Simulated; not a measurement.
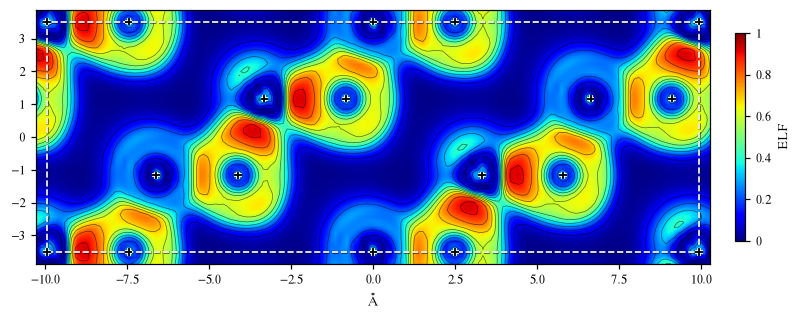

The ELF on a plane through atoms (crosses mark nuclei in the plane).

These are results of an electronic-structure code, DFT PBE, scalar-relativistic, plane waves, PAW, not measurements.

Candidates:
A. ZrW$_{2}$, a = 7.65 Å, b = 7.65 Å, c = 7.65 Å, α = 90.00°, β = 90.00°, γ = 90.00°. Space group Fd-3m; started from the database_227 prototype, which need not be the ambient phase.
B. AlGaAs$_{2}$, a = 4.06 Å, b = 4.06 Å, c = 19.87 Å, α = 90.00°, β = 90.00°, γ = 120.00°. Space group R3m; a cell that goes back to a database of computed crystals (as listed there, or changed since), not necessarily the ambient phase.
C. AlCu$_{3}$, a = 5.85 Å, b = 5.85 Å, c = 5.85 Å, α = 90.00°, β = 90.00°, γ = 90.00°. Space group Fm-3m; a cell that goes back to a database of computed crystals (as listed there, or changed since), not necessarily the ambient phase; computed without spin polarisation.

Question: Which system is this?

Answer: Candidate B: AlGaAs$_{2}$ on the (110) plane of the conventional cell, which holds Al, Ga and As. Al–As (2.48 Å): the ELF peaks at about 0.95 between the atoms (a covalent bond). Ga–As (2.49 Å): the ELF peaks at about 0.80 between the atoms, as expected for localised, covalent bonding.

Timing: 3 timed runs behind this (PBE cell relaxation; inputs of 4 to 6 atoms) needed 19 to 58 s of wall time each, on 1 to 4 threads of various Arm Neoverse and Intel Xeon processors. Launch command of the longest: `dft run input.yaml --threads 1 --pin off --max-ram 2560MiB --backend cpu --events-out ev --progress --plain --runs-dir out`. The hosts were shared, so the times are rough. The program was a development build.
